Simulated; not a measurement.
Ta$_{5}$Si$_{3}$: geometry relaxation (part 1 of 3)

System: Ta$_{5}$Si$_{3}$ (16 atoms in the cell).
Method: DFT, PBE, plane-wave PAW, default files, scalar-relativistic, frozen cores, no spin polarisation.

The structure derives from an entry of the Crystallography Open Database. It belongs to a series of runs on one base structure; here: ions relaxed at fixed cell. Figures and captions count atoms from 1; the log counts them from 0 in places.

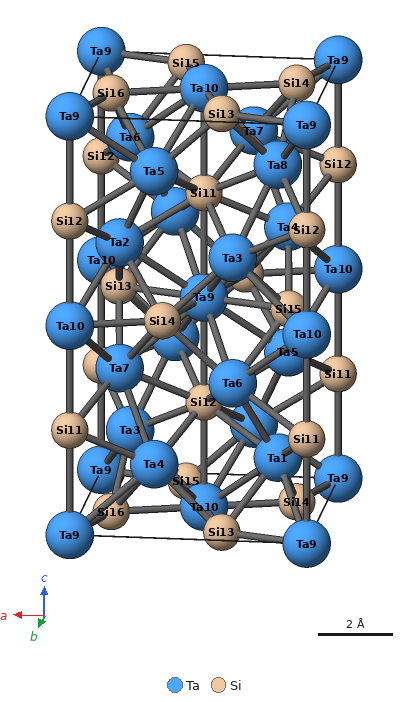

Figure 1. The starting structure (ball-and-stick view of the cell 2 times as large as that of the calculation, set on its symmetry axes, seen at an oblique angle; atoms are numbered from 1 in the order of the input).

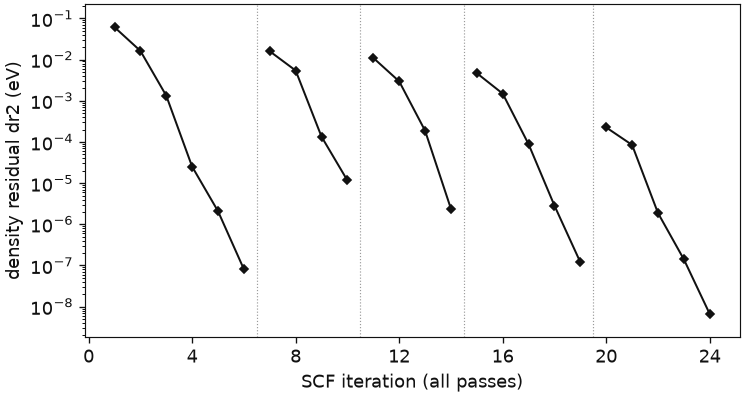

Figure 2. Convergence of the self-consistent field: density residual dr2 against the SCF iteration. The dotted lines part the SCF passes of the relaxation: geometry steps, rejected trials and re-solves on a re-selected basis. The 5 passes take 4 to 6 iterations each, 24 in all.

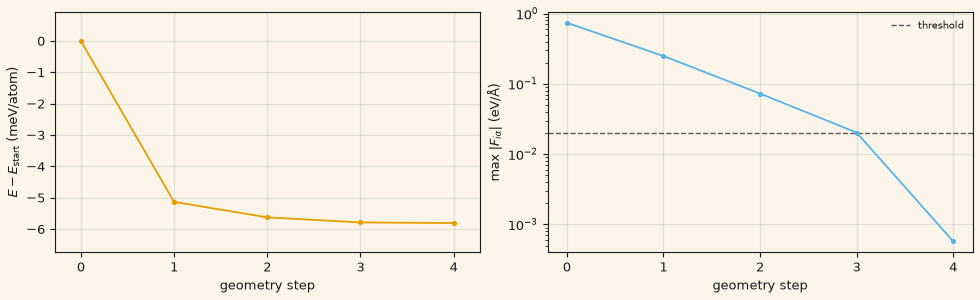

Figure 3. Progress of the relaxation, step by step (the first geometry is step 0 here and step 1 in the log).

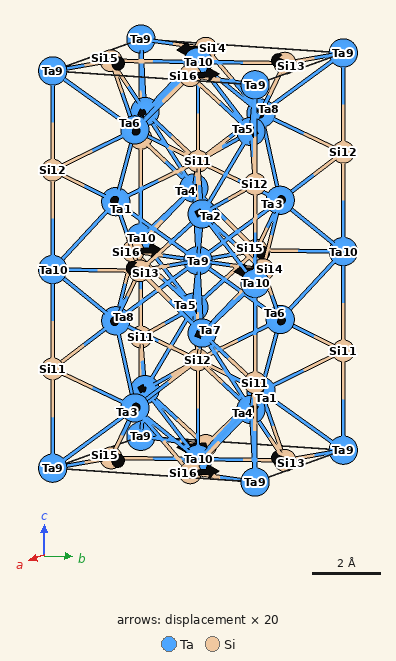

Figure 4. The starting structure with the displacements as black arrows, magnified 20 times (ball-and-stick view of the cell 2 times as large as that of the calculation, set on its symmetry axes, seen slightly off an axis). The largest moves, 0.047 Å, are those of Si13, Si14, Si15 and Si16. By element the largest moves are Si 0.047 Å, Ta 0.013 Å. The cell doesn't change. Distances before and after: Si13–Si15 2.304 → 2.398 Å, Ta1–Ta3 3.060 → 3.035 Å, Ta1–Si13 2.623 → 2.601 Å, Ta10–Si13 2.576 → 2.555 Å. The space group stays I4/mcm (No. 140). Over 4 geometry steps the energy falls by 5.8 meV per atom. Largest force component: 0.74 eV/Å at the start, 0.00057 eV/Å at the end. (Atoms are counted from 1 in the order of the input.)

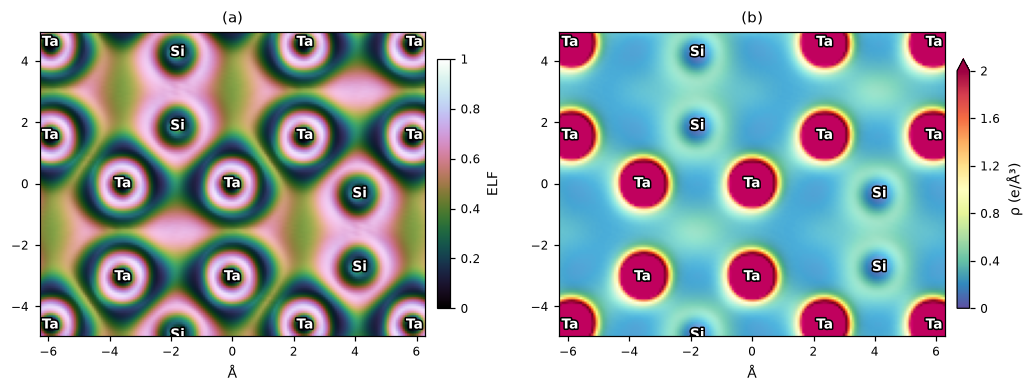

Figure 5. (a) electron localisation function; (b) valence pseudo-density on the (11̄0) plane of the conventional cell. The section cuts through Ta and Si sites. Si–Si (2.40 Å): ρ is about 0.44 e/Å³ halfway, a local maximum along the line; the ELF peaks at about 0.65 between the atoms. Ta–Ta (2.84 Å): ρ is about 0.36 e/Å³ halfway; the ELF is about 0.45 at the midpoint; no shared electron pair. Ta–Si (2.60 Å): ρ is about 0.37 e/Å³ halfway; the ELF is about 0.30 at the midpoint. Ta–Ta (3.03 Å): ρ is about 0.28 e/Å³ halfway; the ELF is about 0.40 at the midpoint; no localised pair between them. Away from the nuclei the density in this plane falls to 0.18 e/Å³ at its lowest. 5. The strong features right at Ta lie inside the PAW spheres (semicore, d or f shells) and say nothing about bonding. The plotted fields are those of the smooth pseudo-waves, so they aren't physical inside the PAW spheres.

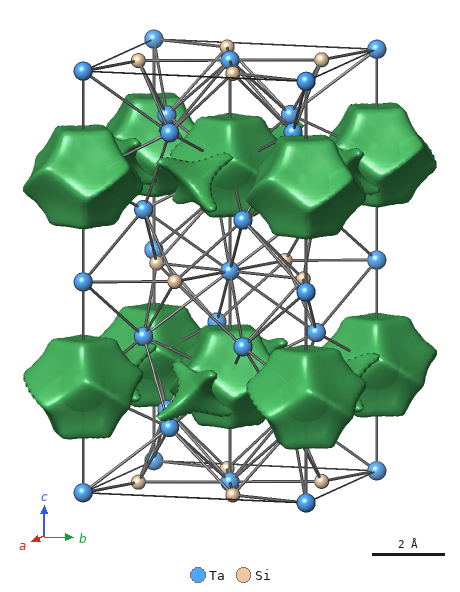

Figure 6. Isosurface of the ELF at 0.5 (green), seen slightly off an axis. Only the valence region is drawn (cores and ρ < 0.01 e/Å³ removed). Sticks mark near contacts. The outline is the cell set on symmetry axes. Values along some short contacts: Si–Si (2.40 Å): the ELF peaks at about 0.65 between the atoms. Ta–Si (2.56 Å): the ELF is about 0.30 at the midpoint.

These pictures come from the run below.

**The input**
```yaml
crystal:
  lattice:
    - [-3.2585, 3.2585, 5.9365]
    - [3.2585, -3.2585, 5.9365]
    - [3.2585, 3.2585, -5.9365]
  atoms:
    - { symbol: Ta, position: [0.816, 0.316, 0.832] }
    - { symbol: Ta, position: [0.316, 0.484, 0.5] }
    - { symbol: Ta, position: [0.484, 0.984, 0.168] }
    - { symbol: Ta, position: [0.984, 0.816, 0.5] }
    - { symbol: Ta, position: [0.684, 0.516, 0.5] }
    - { symbol: Ta, position: [0.184, 0.684, 0.168] }
    - { symbol: Ta, position: [0.016, 0.184, 0.5] }
    - { symbol: Ta, position: [0.516, 0.016, 0.832] }
    - { symbol: Ta, position: [0.0, 0.0, 0.0] }
    - { symbol: Ta, position: [0.5, 0.5, 0.0] }
    - { symbol: Si, position: [0.25, 0.25, 0.0] }
    - { symbol: Si, position: [0.75, 0.75, 0.0] }
    - { symbol: Si, position: [0.875, 0.375, 0.25] }
    - { symbol: Si, position: [0.375, 0.125, 0.5] }
    - { symbol: Si, position: [0.125, 0.625, 0.75] }
    - { symbol: Si, position: [0.625, 0.875, 0.5] }
kpoints:
  mp_grid: { grid: [8, 8, 8] }
scf:
  occupations: { method: fermi_dirac, width: 0.05 }
hamiltonian:
  xc: pbe
  pseudopotentials: { kind: paw, frozen_core: stored }
output:
  forces: true
  stress: true
  populations: true
  efg: { quadrupole_moments_barn: { Ta: 3.17 } }
  write_density: true
  write_potential: true
  elf: true
  volumetric_format: npy
relax:
  f_tol: 0.02
  max_steps: 60
```

Run as:
```bash
dft run input.yaml --threads 4 --pin off --max-ram 8192MiB --backend cpu --events-out ev --progress --plain --runs-dir out
```

**Log**
```
Warning: output.stress: scf.convergence.dr2_threshold = 1e-7 eV (the SCF's general default) is looser than the 1.6e-9 eV advised for a printed stress (1e-10 eV for each atom of the cell: 16). What an SCF threshold leaves in a stress goes as its square root, and in the free energy as the threshold itself, and one threshold admits the most on a small cell: of the crystals measured, under no hybrid functional and no lock of the moments, on runs that ended without the residual-converged pass, on stresses that held no estimate of that error, the worst erred by over 100 MPa in a component at 1e-7 eV an atom and by under 5 at 1e-10. Every solve of this run answers to scf.convergence.dr2_threshold, and the tensor of one is reported: a single SCF on the reported geometry and on this run's grids (its basis.xc_grid and basis.ecutrho_ratio typed), with scf.convergence.dr2_threshold at 1.6e-9 eV or tighter, prints it and tightens no other solve. Else set scf.convergence.dr2_threshold to 1.6e-9 eV or tighter. The threshold is an SCF's pass mark: one that does not reach it within its budget of iterations ends unconverged, or closes short of it on a stop that the run arms, and scf.convergence.dr2_threshold's page says what that costs each kind of run
Ta: output.efg is read without spin–orbit coupling, which moves field gradients at and beside such atoms by some per cent and up to a factor of two; PAW files take it under magnetization.noncollinear and magnetization.spin_orbit
Engine: dft, x86_64-unknown-linux-gnu
Pseudopotentials: kind: paw
Pseudopotential: Ta, paw, valence charge 13, recommended cutoff 420 eV (normal), Ta.paw
Pseudopotential: Si, paw, valence charge 4, recommended cutoff 420 eV (normal), Si.paw
Functional definition: PBE
  parameter kappa = 0.804
  parameter beta = 0.06672455060314922
  exchange = pbe_x(kappa = kappa, mu = beta*pi^2/3)
  correlation = pbe_c(beta = beta)
Crystal: 16 atoms, lattice volume = 252.131 Å³
Basis set: ecut = 420 eV, 4955 PW (Γ), exchange–correlation on 108×108×108 points (8 copies of the dense FFT grid, shifted against one another)
Bands: 93, of which v1, the nominal top of the filled ones, is band 77 counted from 1 (76 counted from 0)
Symmetry: 16 space group operations
Space group: I4/mcm (ITA 140), of the structure as read, at distance tolerance 6.3e-5 Å
k-points: 59 of 512
Non-local potential: Ta, projectors of the file, l = 0: 3, l = 1: 2, l = 2: 2, l = 3: 1
Non-local potential: Si, projectors of the file, l = 0: 2, l = 1: 2, l = 2: 2
PAW form: soft (Blöchl's): semilocal exchange-correlation on the pseudo side does not see the compensation charge
PAW one-centre angular grid: Ta, 590 points (default); XC on 64 Gauss nodes
PAW one-centre angular grid: Si, 110 points (default); XC on 64 Gauss nodes
Initial density: superposition of atomic densities (neutral atoms: chi_scale 0, normalization atom), corrected by the library's trained network
Initial wavefunctions: pseudopotential atomic-orbital guess
Functional: x = pbe(κ = 0.804, μ = 0.2195149727645171), c = pbe(β = 0.06672455060314922)
SCF iter   1: F=—  HF=-103147.143404 eV  |F-HF|=—  |Δ(HF+E_count)|=         —  Δρ=3.43e-3  dr2=6.12e-2  ethr=1.77e-3  ⟨swp⟩=6.1  Hψ=22735  notcnv=0  defer=4
preconditioner: auto → Kerker (q_TF=auto, 2.513 Å⁻¹)  [metal: Δε(μ)=0.016 eV  Ē_g=5.752 eV  σ=0.050 eV  W_gap=0.08  n_scr=60 (ndim 8)  ℏωp=20.1 eV  f_vac=0.000  D(μ)=6.05/eV (n_scr^D=34)]
SCF iter   2: F=—  HF=-103147.134928 eV  |F-HF|=—  |Δ(HF+E_count)|=   8.48e-3  Δρ=1.85e-3  dr2=1.63e-2  ethr=3.97e-5  ⟨swp⟩=1.9  Hψ=6806  notcnv=0  defer=55
SCF iter   3: F=—  HF=-103147.132321 eV  |F-HF|=—  |Δ(HF+E_count)|=   2.61e-3  Δρ=4.60e-4  dr2=1.33e-3  ethr=1.06e-5  ⟨swp⟩=2.0  Hψ=7212  notcnv=0  defer=55
SCF iter   4: F=—  HF=-103147.131849 eV  |F-HF|=—  |Δ(HF+E_count)|=   4.72e-4  Δρ=1.07e-4  dr2=2.51e-5  ethr=8.63e-7  ⟨swp⟩=2.0  Hψ=7311  notcnv=0  defer=55
iter 5 did not close the SCF: its close was put off for the readings that it lacked (scf_convergence_deferred on its scf_iter line)
SCF iter   5: F=-103147.131844 eV  HF=-103147.131846 eV  |F-HF|=1.61e-6  |Δ(HF+E_count)|=   3.35e-6  Δρ=1.86e-5  dr2=2.08e-6  ethr=1.63e-8  ⟨swp⟩=2.0  Hψ=7617  notcnv=0  defer=55
SCF iter   6: F=-103147.131845 eV  HF=-103147.131845 eV  |F-HF|=4.12e-8  |Δ(HF+E_count)|=   3.23e-7  Δρ=5.19e-6  dr2=8.11e-8  ethr=1.35e-9  ⟨swp⟩=7.9  Hψ=36706  notcnv=0
SCF 1 converged in 6 iterations: F = -103147.131845 eV  dr2 = 8.11e-8
  greatest PAW one-centre occupation: 0.999 electrons in one spin orbital (limit 2), on the Ta atom at site 9 (counted from 0), in its partial waves of l = 0
relax step   1: F+E_penalty+E_count = -103147.13184538 eV  Δ(F+E_penalty+E_count) = +0.000e0 eV  max|allowed force component| = 7.399e-1 eV/Å  Δτ_max = 0.0000 Å  (6 SCF iters, dr2 threshold 1.00e-5 eV, accepted)
Initial density: handed on by an earlier stage of this run
Initial wavefunctions: those handed on with the density
iter 1 solved again at ethr=9.63e-6 eV; its pass at ethr=3.10e-3 eV (dr2=1.48e-2 eV) is discarded
SCF iter   1: F=—  HF=-103147.218866 eV  |F-HF|=—  |Δ(HF+E_count)|=         —  Δρ=1.93e-3  dr2=1.59e-2  ethr=9.63e-6  ⟨swp⟩=2.0  Hψ=15988  notcnv=0  defer=172
preconditioner: auto → Kerker (q_TF=auto, 2.513 Å⁻¹)  [metal: Δε(μ)=0.011 eV  Ē_g=5.732 eV  σ=0.050 eV  W_gap=0.06  n_scr=60 (ndim 8)  ℏωp=20.1 eV  f_vac=0.000  D(μ)=6.16/eV (n_scr^D=34)]
SCF iter   2: F=—  HF=-103147.215614 eV  |F-HF|=—  |Δ(HF+E_count)|=   3.25e-3  Δρ=1.13e-3  dr2=5.42e-3  ethr=9.63e-6  ⟨swp⟩=1.2  Hψ=5336  notcnv=0  defer=172
SCF iter   3: F=—  HF=-103147.213972 eV  |F-HF|=—  |Δ(HF+E_count)|=   1.64e-3  Δρ=1.82e-4  dr2=1.34e-4  ethr=3.52e-6  ⟨swp⟩=2.0  Hψ=7512  notcnv=0  defer=172
SCF iter   4: F=-103147.213943 eV  HF=-103147.213949 eV  |F-HF|=6.53e-6  |Δ(HF+E_count)|=   2.32e-5  Δρ=6.36e-5  dr2=1.16e-5  ethr=2.22e-8  ⟨swp⟩=9.2  Hψ=42442  notcnv=0
SCF 2 converged in 4 iterations: F = -103147.213943 eV  dr2 = 1.16e-5
relax step   2: F+E_penalty+E_count = -103147.21394265 eV  Δ(F+E_penalty+E_count) = -8.210e-2 eV  max|allowed force component| = 2.487e-1 eV/Å  Δτ_max = 0.0310 Å  (4 SCF iters, dr2 threshold 3.42e-5 eV, accepted)
SCF iter   1: F=—  HF=-103147.224813 eV  |F-HF|=—  |Δ(HF+E_count)|=         —  Δρ=1.21e-3  dr2=1.10e-2  ethr=2.54e-5  ⟨swp⟩=2.9  Hψ=10085  notcnv=0  defer=168
preconditioner: auto → Kerker (q_TF=auto, 2.513 Å⁻¹)  [metal: Δε(μ)=0.012 eV  Ē_g=5.734 eV  σ=0.050 eV  W_gap=0.06  n_scr=60 (ndim 8)  ℏωp=20.1 eV  f_vac=0.000  D(μ)=6.07/eV (n_scr^D=34)]
SCF iter   2: F=—  HF=-103147.222973 eV  |F-HF|=—  |Δ(HF+E_count)|=   1.84e-3  Δρ=6.80e-4  dr2=2.96e-3  ethr=7.15e-6  ⟨swp⟩=1.0  Hψ=6313  notcnv=0  defer=168
SCF iter   3: F=—  HF=-103147.221885 eV  |F-HF|=—  |Δ(HF+E_count)|=   1.09e-3  Δρ=1.54e-4  dr2=1.88e-4  ethr=1.92e-6  ⟨swp⟩=2.0  Hψ=7501  notcnv=0  defer=168
SCF iter   4: F=-103147.221846 eV  HF=-103147.221847 eV  |F-HF|=1.04e-6  |Δ(HF+E_count)|=   3.80e-5  Δρ=3.22e-5  dr2=2.38e-6  ethr=2.51e-9  ⟨swp⟩=9.1  Hψ=42324  notcnv=0
SCF 3 converged in 4 iterations: F = -103147.221846 eV  dr2 = 2.38e-6
relax step   3: F+E_penalty+E_count = -103147.22184616 eV  Δ(F+E_penalty+E_count) = -7.904e-3 eV  max|allowed force component| = 7.261e-2 eV/Å  Δτ_max = 0.0158 Å  (4 SCF iters, dr2 threshold 3.86e-6 eV, accepted)
```

The run behind this (16 atoms in its input) took 98 s of wall time on 4 threads of Intel Xeon Platinum 8259CL (Skylake/Cascade Lake), with a peak memory of 1.7 GiB. The host was shared, and the program was a development build.
